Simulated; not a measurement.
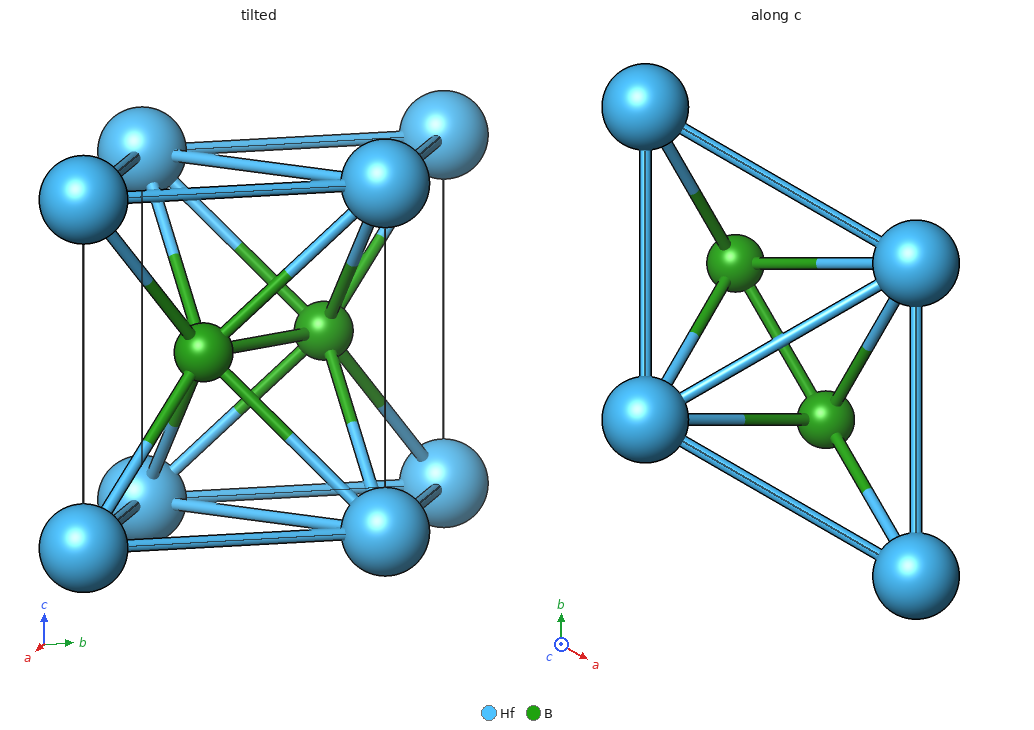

A ball-and-stick rendering, viewed slightly off an axis and along the c axis. Thin lines show the conventional unit cell, with boundary atoms drawn in all their periodic places. Cell: a = 3.13 Å, b = 3.13 Å, c = 3.45 Å, α = 90.00°, β = 90.00°, γ = 120.00°.

Provenance: a structure as deposited in the Crystallography Open Database. Earlier steps of the study may have refined or changed the cell and positions. It went into a calculation with the program.

### What structure is drawn here?

The material is HfB2. It is primitive hexagonal, space group P6/mmm (No. 191). Structure type: AlB₂ type. The cell comprises 1 formula unit: 1 Hf, 2 B. The neighbours of Hf are twelve B and six Hf (about 2.5 Å to B, 3.1 Å to Hf). About every B there are six Hf and three B (about 2.5 Å to Hf, 1.8 Å to B). Some metal-metal contacts may not be counted. The bonds build a three-dimensional framework.

Results below were computed with DFT PBEsol, scalar-relativistic, plane waves, PAW; the settings were an energy cutoff of 420 eV, k-grid 18×18×12, Gaussian smearing of 0.1 eV, no spin polarisation.

### Does it come out as a metal, or with a gap?

No gap: in this calculation bands cross the Fermi level.

### Predict the Bader charges.

Hf +1.55 e; B -0.77 e.

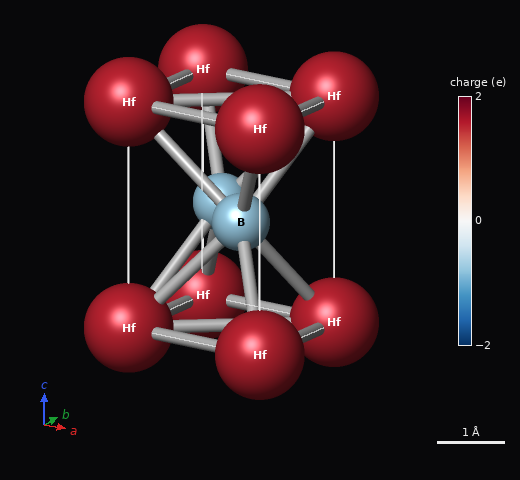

The atoms coloured by those charges. The run's cell of 3 atoms is drawn.

### Does the calculation find this structure at rest?

Yes. All forces vanish to within 0.01 eV/Å. The pressure is 0.0 GPa, close to zero.

A run of the PBEsol single point behind this (3 atoms in its input) took 1.9 min of wall time on one thread of Intel Xeon at 2.5 GHz (Skylake/Cascade Lake), with a peak memory of 0.56 GiB. Launch command: `dft run input.yaml --threads 1 --pin off --max-ram 2560MiB --backend cpu --events-out ev --progress --plain --runs-dir out`. The host was shared, and the program was a development build.
